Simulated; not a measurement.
**Run report: W, geometry relaxation**

The run: geometry relaxation of W (Fm-3m, 1 atom in the cell). Method and program: DFT PBE, scalar-relativistic, plane waves, PAW, no spin polarisation.

The structure derives from an entry of the Crystallography Open Database.

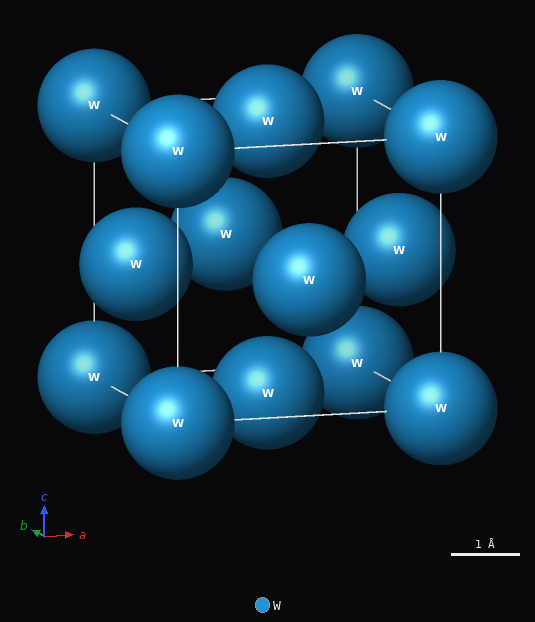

Fig. 1: The structure as given in the input (spheres-only view of the cell 4 times as large as that of the calculation, set on its symmetry axes, seen slightly off an axis). An atom can appear more than once, as a periodic image.

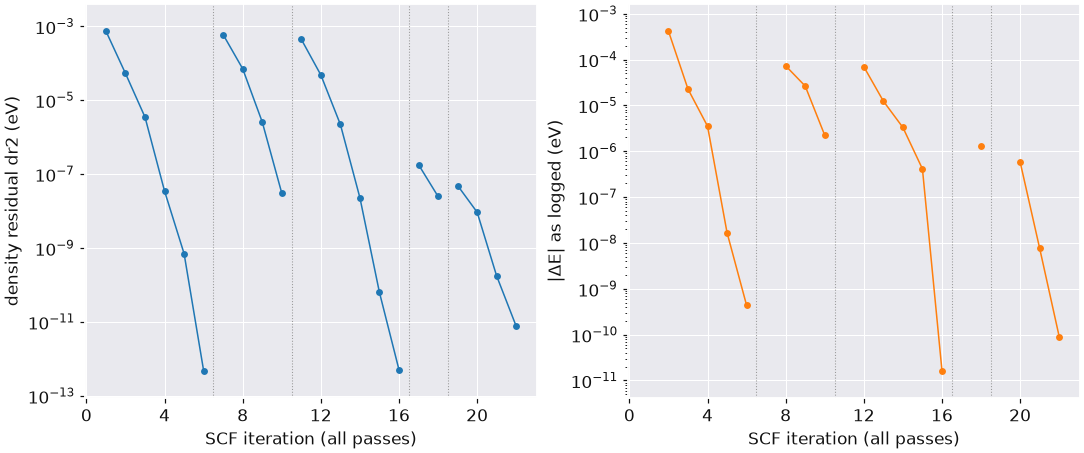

Fig. 2: Convergence of the self-consistent field: density residual dr2 and size of the energy change against the SCF iteration. The dotted lines part the SCF passes of the relaxation: geometry steps, rejected trials and re-solves on a re-selected basis. The 5 passes take 2 to 6 iterations each, 22 in all.

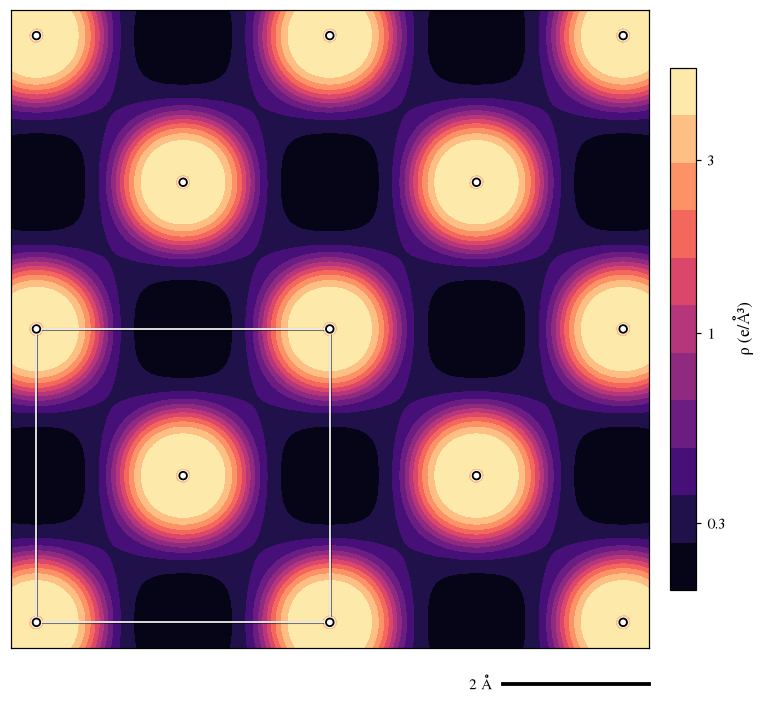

Fig. 3: Valence pseudo-density on the (100) plane of the conventional cell. Circles mark the nuclei in the plane (W). The section cuts through W sites. W–W (2.85 Å): ρ is about 0.35 e/Å³ halfway. Away from the nuclei the density in this plane falls to 0.2 e/Å³ at its lowest. The plotted fields are those of the smooth pseudo-waves, so they aren't physical inside the PAW spheres.

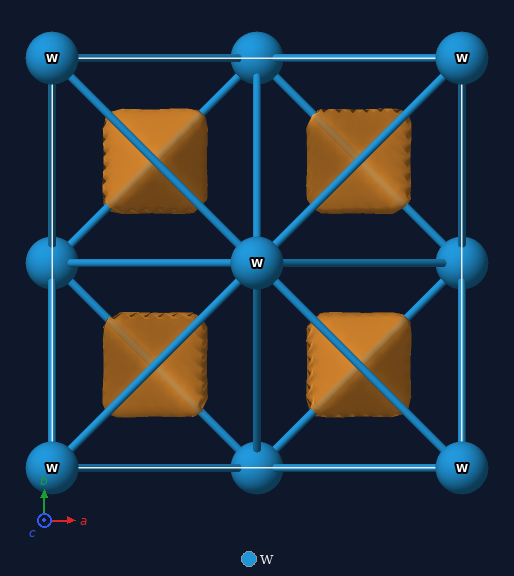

Fig. 4: Isosurface of the electron localisation function at 0.45 (orange), seen along the c axis. Only the valence region is drawn (cores and ρ < 0.01 e/Å³ removed). Sticks mark near contacts. The outline is the cell set on symmetry axes. Values along some short contacts: W–W (2.85 Å): the ELF is about 0.35 at the midpoint, as expected for nearly free electrons, as in a simple metal.

The input that produced these results follows, with the program's output.

Input:
```yaml
crystal:
  lattice:
    - [0.0, -2.03, -2.03]
    - [2.03, 0.0, -2.03]
    - [2.03, -2.03, 0.0]
  atoms:
    - { symbol: W, position: [0.0, 0.0, 0.0] }
basis:
  ecutwfc: 420
kpoints:
  mp_grid: { grid: [18, 18, 18] }
hamiltonian:
  xc: pbe
scf:
  occupations: { method: gaussian, width: 0.1 }
output:
  forces: true
  stress: true
  eigenvalues: true
  write_density: true
  write_potential: true
  elf: true
  volumetric_format: npy
relax:
  adjacent_minimum: "off"
  f_tol: 0.005
  max_steps: 80
  cell: { stress_tol: 0.05 }
```

Command:
```bash
dft run input.yaml --threads 1 --pin off --max-ram 2560MiB --backend cpu --events-out ev --progress --plain --runs-dir out
```

The program's output:
```
Engine: dft, x86_64-unknown-linux-gnu
Pseudopotentials: kind: paw
Pseudopotential: W, paw, valence charge 14, recommended cutoff 420 eV (normal), W.paw
Functional definition: PBE
  parameter kappa = 0.804
  parameter beta = 0.06672455060314922
  exchange = pbe_x(kappa = kappa, mu = beta*pi^2/3)
  correlation = pbe_c(beta = beta)
Crystal: 1 atoms, lattice volume = 16.731 Å³
Basis set: ecut = 420 eV, 331 PW (Γ), exchange–correlation on 40×40×40 points (8 copies of the dense FFT grid, shifted against one another)
Bands: 11, of which v1, the nominal top of the filled ones, is band 7 counted from 1 (6 counted from 0)
Symmetry: 48 space group operations
Space group: Fm-3m (ITA 225), of the structure as read, at distance tolerance 2.6e-5 Å
k-points: 195 of 5832
Non-local potential: W, projectors of the file, l = 0: 3, l = 1: 2, l = 2: 2, l = 3: 1
PAW form: soft (Blöchl's): semilocal exchange-correlation on the pseudo side does not see the compensation charge
PAW one-centre angular grid: W, 590 points (default); XC on 64 Gauss nodes
Initial density: superposition of atomic densities (neutral atoms: chi_scale 0, normalization atom), corrected by the library's trained network
Initial wavefunctions: pseudopotential atomic-orbital guess
Functional: x = pbe(κ = 0.804, μ = 0.2195149727645171), c = pbe(β = 0.06672455060314922)
SCF iter   1: F=—  HF=-10384.339377 eV  |F-HF|=—  |Δ(HF+E_count)|=         —  Δρ=2.36e-3  dr2=7.38e-4  ethr=1.77e-3  ⟨swp⟩=5.0  Hψ=11455  notcnv=0
preconditioner: auto → none  [metal: Δε(μ)=0.014 eV  Ē_g=8.342 eV  σ=0.100 eV  W_gap=0.08  n_scr=0 (ndim 8)  ℏωp=22.2 eV  f_vac=0.000  D(μ)=1.35/eV (n_scr^D=14)]
SCF iter   2: F=—  HF=-10384.338960 eV  |F-HF|=—  |Δ(HF+E_count)|=   4.17e-4  Δρ=8.54e-4  dr2=5.29e-5  ethr=5.27e-6  ⟨swp⟩=2.1  Hψ=4359  notcnv=0
SCF iter   3: F=—  HF=-10384.338982 eV  |F-HF|=—  |Δ(HF+E_count)|=   2.27e-5  Δρ=2.66e-4  dr2=3.47e-6  ethr=3.78e-7  ⟨swp⟩=2.3  Hψ=3236  notcnv=0
iter 4 did not close the SCF: its close was put off for the readings that it lacked (scf_convergence_deferred on its scf_iter line)
SCF iter   4: F=-10384.338986 eV  HF=-10384.338986 eV  |F-HF|=2.75e-8  |Δ(HF+E_count)|=   3.52e-6  Δρ=1.96e-5  dr2=3.47e-8  ethr=2.48e-8  ⟨swp⟩=2.4  Hψ=3379  notcnv=0
iter 5 did not close the SCF: its close was put off for the readings that it lacked (scf_convergence_deferred on its scf_iter line)
SCF iter   5: F=-10384.338986 eV  HF=-10384.338986 eV  |F-HF|=3.53e-10  |Δ(HF+E_count)|=   1.67e-8  Δρ=4.49e-6  dr2=7.03e-10  ethr=2.48e-10  ⟨swp⟩=2.0  Hψ=3343  notcnv=0
SCF iter   6: F=-10384.338986 eV  HF=-10384.338986 eV  |F-HF|=7.28e-12  |Δ(HF+E_count)|=  4.35e-10  Δρ=1.06e-7  dr2=4.80e-13  ethr=5.02e-12  ⟨swp⟩=4.6  Hψ=10266  notcnv=0
SCF 1 converged in 6 iterations: F = -10384.338986 eV  dr2 = 4.80e-13
  greatest PAW one-centre occupation: 1.000 electrons in one spin orbital (limit 2), on the W atom at site 0 (counted from 0), in its partial waves of l = 0
relax step   1: F+E_penalty+E_count = -10384.33898571 eV  Δ(F+E_penalty+E_count) = +0.000e0 eV  max|allowed force component| = 0.000e0 eV/Å  Δτ_max = 0.0000 Å  P = -4.661 GPa  Ω = 16.731 Å³  (6 SCF iters, accepted)
Crystal: 1 atoms, lattice volume = 15.565 Å³
Basis set: ecut = 420 eV, 307 PW (Γ), exchange–correlation on 40×40×40 points (8 copies of the dense FFT grid, shifted against one another)
Initial density: handed on by an earlier stage of this run
Initial wavefunctions: those handed on with the density
iter 1 solved again at ethr=4.13e-6 eV; its pass at ethr=3.10e-3 eV (dr2=5.79e-4 eV) is discarded
SCF iter   1: F=—  HF=-10384.297911 eV  |F-HF|=—  |Δ(HF+E_count)|=         —  Δρ=2.57e-3  dr2=5.93e-4  ethr=4.13e-6  ⟨swp⟩=2.1  Hψ=16242  notcnv=0
preconditioner: auto → none  [metal: Δε(μ)=0.006 eV  Ē_g=9.001 eV  σ=0.100 eV  W_gap=0.03  n_scr=0 (ndim 8)  ℏωp=23.1 eV  f_vac=0.000  D(μ)=1.17/eV (n_scr^D=14)]
SCF iter   2: F=—  HF=-10384.297838 eV  |F-HF|=—  |Δ(HF+E_count)|=   7.29e-5  Δρ=1.10e-3  dr2=7.06e-5  ethr=4.13e-6  ⟨swp⟩=2.7  Hψ=3474  notcnv=0
SCF iter   3: F=—  HF=-10384.297864 eV  |F-HF|=—  |Δ(HF+E_count)|=   2.64e-5  Δρ=2.40e-4  dr2=2.57e-6  ethr=5.05e-7  ⟨swp⟩=1.7  Hψ=2665  notcnv=0
SCF iter   4: F=-10384.297867 eV  HF=-10384.297867 eV  |F-HF|=1.47e-8  |Δ(HF+E_count)|=   2.23e-6  Δρ=2.48e-5  dr2=3.05e-8  ethr=7.14e-10  ⟨swp⟩=7.1  Hψ=12614  notcnv=0
SCF 2 converged in 4 iterations: F = -10384.297867 eV  dr2 = 3.05e-8
relax step   2: F+E_penalty+E_count = -10384.29786654 eV  Δ(F+E_penalty+E_count) = +4.112e-2 eV  max|allowed force component| = 0.000e0 eV/Å  Δτ_max = 0.0000 Å  P = +17.365 GPa  Ω = 15.565 Å³  energy of the carried Pulay correction = +4.673e-4 eV  (4 SCF iters, dr2 threshold 1.00e-7 eV, rejected (line search))
Crystal: 1 atoms, lattice volume = 16.470 Å³
iter 1 solved again at ethr=3.73e-6 eV; its pass at ethr=3.10e-3 eV (dr2=5.22e-4 eV) is discarded
SCF iter   1: F=—  HF=-10384.343277 eV  |F-HF|=—  |Δ(HF+E_count)|=         —  Δρ=2.05e-3  dr2=4.43e-4  ethr=3.73e-6  ⟨swp⟩=2.1  Hψ=15268  notcnv=0
preconditioner: auto → none  [metal: Δε(μ)=0.004 eV  Ē_g=8.492 eV  σ=0.100 eV  W_gap=0.02  n_scr=0 (ndim 8)  ℏωp=22.4 eV  f_vac=0.000  D(μ)=1.34/eV (n_scr^D=14)]
SCF iter   2: F=—  HF=-10384.343208 eV  |F-HF|=—  |Δ(HF+E_count)|=   6.98e-5  Δρ=8.52e-4  dr2=4.80e-5  ethr=3.16e-6  ⟨swp⟩=2.6  Hψ=3274  notcnv=0
SCF iter   3: F=—  HF=-10384.343220 eV  |F-HF|=—  |Δ(HF+E_count)|=   1.24e-5  Δρ=2.07e-4  dr2=2.20e-6  ethr=3.43e-7  ⟨swp⟩=1.6  Hψ=2533  notcnv=0
SCF iter   4: F=—  HF=-10384.343223 eV  |F-HF|=—  |Δ(HF+E_count)|=   3.30e-6  Δρ=2.07e-5  dr2=2.28e-8  ethr=1.57e-8  ⟨swp⟩=2.1  Hψ=2854  notcnv=0
SCF iter   5: F=—  HF=-10384.343224 eV  |F-HF|=—  |Δ(HF+E_count)|=   4.12e-7  Δρ=1.00e-6  dr2=6.26e-11  ethr=1.63e-10  ⟨swp⟩=2.0  Hψ=2895  notcnv=0
SCF iter   6: F=-10384.343224 eV  HF=-10384.343224 eV  |F-HF|=3.64e-12  |Δ(HF+E_count)|=  1.64e-11  Δρ=8.36e-8  dr2=5.06e-13  ethr=1.00e-12  ⟨swp⟩=6.0  Hψ=8349  notcnv=0
SCF 3 converged in 6 iterations: F = -10384.343224 eV  dr2 = 5.06e-13
relax step   3: F+E_penalty+E_count = -10384.34322379 eV  Δ(F+E_penalty+E_count) = -4.238e-3 eV  max|allowed force component| = 0.000e0 eV/Å  Δτ_max = 0.0000 Å  P = -0.363 GPa  Ω = 16.470 Å³  energy of the carried Pulay correction = +1.018e-4 eV  (6 SCF iters, accepted)
Crystal: 1 atoms, lattice volume = 16.448 Å³
iter 1 solved again at ethr=3.07e-9 eV; its pass at ethr=3.10e-3 eV (dr2=4.30e-7 eV) is discarded
SCF iter   1: F=—  HF=-10384.343258 eV  |F-HF|=—  |Δ(HF+E_count)|=         —  Δρ=4.51e-5  dr2=1.80e-7  ethr=3.07e-9  ⟨swp⟩=2.2  Hψ=14025  notcnv=0
preconditioner: auto → none  [metal: Δε(μ)=0.010 eV  Ē_g=8.500 eV  σ=0.100 eV  W_gap=0.06  n_scr=0 (ndim 8)  ℏωp=22.4 eV  f_vac=0.000  D(μ)=1.34/eV (n_scr^D=14)]
SCF iter   2: F=-10384.343256 eV  HF=-10384.343256 eV  |F-HF|=9.16e-9  |Δ(HF+E_count)|=   1.31e-6  Δρ=2.00e-5  dr2=2.48e-8  ethr=7.14e-10  ⟨swp⟩=6.0  Hψ=11737  notcnv=0
SCF 4 converged in 2 iterations: F = -10384.343256 eV  dr2 = 2.48e-8
relax step   4: F+E_penalty+E_count = -10384.34325629 eV  Δ(F+E_penalty+E_count) = -3.250e-5 eV  max|allowed force component| = 0.000e0 eV/Å  Δτ_max = 0.0000 Å  P = +0.009 GPa  Ω = 16.448 Å³  energy of the carried Pulay correction = +1.103e-4 eV  (2 SCF iters, dr2 threshold 1.00e-7 eV, accepted)
Initial wavefunctions: pseudopotential atomic-orbital guess (no wavefunctions were taken with the density)
iter 1 solved again at ethr=2.13e-8 eV; its pass at ethr=3.10e-3 eV (dr2=2.98e-6 eV) is discarded
SCF iter   1: F=—  HF=-10384.343147 eV  |F-HF|=—  |Δ(HF+E_count)|=         —  Δρ=3.64e-5  dr2=4.90e-8  ethr=2.13e-8  ⟨swp⟩=3.2  Hψ=17829  notcnv=0
SCF iter   2: F=—  HF=-10384.343147 eV  |F-HF|=—  |Δ(HF+E_count)|=   5.86e-7  Δρ=1.71e-5  dr2=9.28e-9  ethr=3.50e-10  ⟨swp⟩=2.4  Hψ=3339  notcnv=0
SCF iter   3: F=—  HF=-10384.343147 eV  |F-HF|=—  |Δ(HF+E_count)|=   7.65e-9  Δρ=1.59e-6  dr2=1.74e-10  ethr=6.63e-11  ⟨swp⟩=2.7  Hψ=3430  notcnv=0
SCF iter   4: F=-10384.343147 eV  HF=-10384.343147 eV  |F-HF|=1.64e-11  |Δ(HF+E_count)|=  9.09e-11  Δρ=4.68e-7  dr2=7.62e-12  ethr=1.00e-12  ⟨swp⟩=4.1  Hψ=9721  notcnv=0
SCF 5 converged in 4 iterations: F = -10384.343147 eV  dr2 = 7.62e-12
relax step   5: F+E_penalty+E_count = -10384.34314688 eV  Δ(F+E_penalty+E_count) = +1.094e-4 eV  max|allowed force component| = 0.000e0 eV/Å  Δτ_max = 0.0000 Å  P = +0.009 GPa  Ω = 16.448 Å³  stress off target by 8.55e-3 GPa  SCF on the basis re-selected at this cell (its energy is not comparable with the rows above)  (4 SCF iters)
basis re-selected at this cell: Δ(F+E_penalty+E_count) = +1.094e-4 eV, ΔP = -0.000 GPa vs the last step (what re-selecting the basis moved, of the pressure what is left beyond the Pulay correction that the steps carried, after the strain that the cell walked since its last selection, with what the two solves' SCF thresholds leave and, on support functions, any second-order correction that the steps lacked; it is no measure of the basis error at this ecutwfc). This SCF's stress stands 8.55e-3 GPa from its target on what of the cell is left free (relax.cell.stress_tol is 5.00e-2 GPa) and its largest allowed force component is 0.00e0 eV/Å (relax.f_tol is 5.00e-3 eV/Å): within both
SCF converged after 4 iterations
Free energy (F): -10384.343147 eV
Harris-Foulkes:  -10384.343147 eV  (|F-HF|=1.64e-11)
Internal energy: -10384.336433 eV  (E = F + TS)
E sigma→0 (E₀):  -10384.339790 eV
Entropy (-TS):   -0.006714 eV (-6.714 meV/atom)
Fermi energy:    21.224888 eV
--- Per-component energies (eV) ---
  E_band       = -92.690433
  E_kinetic    = 449.033823
  E_local      = -625.657274  (includes V_loc(G=0)·N_el)
  E_nonlocal   = 0.709484
  E_hartree    = 223.116918
  E_xc         = -266.451903
  E_vxc        = -238.156430  (∫ρ·V_xc dr)
  E_paw        = -8562.415123  (= ΣΔE_a)
  E_vpaw       = -124.853805  (= ΣTr[D̂ρ^β])
  E_aug_tail   = -0.000056  (compensation charges beyond the density's cutoff)
  E_ewald      = -1602.672302
  E_smearing   = -0.006714  (= −TS)
  E_closure    = 0.000000  (closes the sum)
  Σ components = -10384.343147   (vs F -10384.343147, Δ=0.00e0)
--- Forces (eV/Å), atoms counted from 1 ---
  atom   1  W     -0.00000000     0.00000000     0.00000000
  max |Σ_I F_I| component: 6.16e-32 eV/Å
--- Stress (GPa, compression-positive) ---
        0.008547       0.000000       0.000000
        0.000000       0.008547      -0.000000
        0.000000      -0.000000       0.008547
  P = ⅓ Tr σ = 0.0085 GPa (0.085 kbar)
--- Band table (eV; the first three rows and the last of 195) ---
  k-point 0: bands = ["-52.3630", "-16.0356", "-16.0356", "-16.0356", "12.2625", "20.6722", "20.6722", "20.6722", "23.7912", "23.7912", "34.0176"]
  k-point 1: bands = ["-52.3598", "-16.0724", "-16.0403", "-16.0403", "12.3983", "20.5668", "20.7364", "20.7364", "23.7323", "23.7323", "34.2893"]
  k-point 2: bands = ["-52.3507", "-16.1775", "-16.0538", "-16.0538", "12.7910", "20.2946", "20.9039", "20.9039", "23.5995", "23.5995", "35.0186"]
  k-point 194: bands = ["-52.2221", "-16.8412", "-16.7273", "-16.4646", "17.4339", "18.7247", "19.7695", "22.6473", "27.0006", "31.4162", "31.4862"]
--- Relaxed structure (4 steps of the walk, 3 accepted, 1 SCFs on fresh bases) ---
  F+E_penalty+E_count = -10384.34314688 eV   max|allowed force component| = 0.000e0 eV/Å   (the final SCF, on the basis selected at the relaxed cell)
  cell:  # Å, volume = 16.4482 Å³
    - [3.3119918213821335e-34, -2.01850311508992, -2.01850311508992]
    - [2.01850311508992, -8.789516756744894e-34, -2.01850311508992]
    - [2.01850311508992, -2.01850311508992, -3.6941447238493034e-34]
  atoms:
    - { symbol: W, position: [-0.0, 0.0, 0.0] }
```

Trajectory as extended XYZ (Å, eV, eV/Å), 5 frames, from step=1 to step=5:
```
1
Lattice="0.0000 -2.0300 -2.0300 2.0300 0.0000 -2.0300 2.0300 -2.0300 0.0000" Properties=species:S:1:pos:R:3:forces:R:3 step=1 energy=-10384.33899 pressure_GPa=-4.66
W     0.0000    0.0000    0.0000    0.0000   0.0000   0.0000
1
Lattice="0.0000 -1.9817 -1.9817 1.9817 0.0000 -1.9817 1.9817 -1.9817 0.0000" Properties=species:S:1:pos:R:3:forces:R:3 step=2 energy=-10384.29787 pressure_GPa=17.37 accepted=F
W     0.0000    0.0000    0.0000    0.0000   0.0000   0.0000
1
Lattice="0.0000 -2.0194 -2.0194 2.0194 0.0000 -2.0194 2.0194 -2.0194 0.0000" Properties=species:S:1:pos:R:3:forces:R:3 step=3 energy=-10384.34322 pressure_GPa=-0.36
W     0.0000    0.0000    0.0000    0.0000   0.0000   0.0000
1
Lattice="0.0000 -2.0185 -2.0185 2.0185 0.0000 -2.0185 2.0185 -2.0185 0.0000" Properties=species:S:1:pos:R:3:forces:R:3 step=4 energy=-10384.34326 pressure_GPa=0.01
W     0.0000    0.0000    0.0000    0.0000   0.0000   0.0000
1
Lattice="0.0000 -2.0185 -2.0185 2.0185 0.0000 -2.0185 2.0185 -2.0185 0.0000" Properties=species:S:1:pos:R:3:forces:R:3 step=5 energy=-10384.34315 pressure_GPa=0.01
W     0.0000    0.0000    0.0000    0.0000   0.0000   0.0000
```

Summary:

```tsv
quantity	value
outcome	converged
space group (tolerance 0.01 Å)	Fm-3m (225)
electrons treated	14
free energy	−10384.3431 eV
Fermi energy	21.225 eV
gap on the k-point mesh	none (metallic)
pressure	0.01 GPa
final volume	16.45 Å³
largest force (length of the vector) at the end	under 0.001 eV/Å
final cell	a = 2.855 Å, b = 2.855 Å, c = 2.855 Å, α = 60.00°, β = 60.00°, γ = 60.00°
hardware	1 thread of Oxide Virtual Turin-like (Zen 5), 32 GiB of memory available, shared host
wall time	15 s
peak memory	0.38 GiB
```

Spin–orbit coupling is left out, which matters for W.
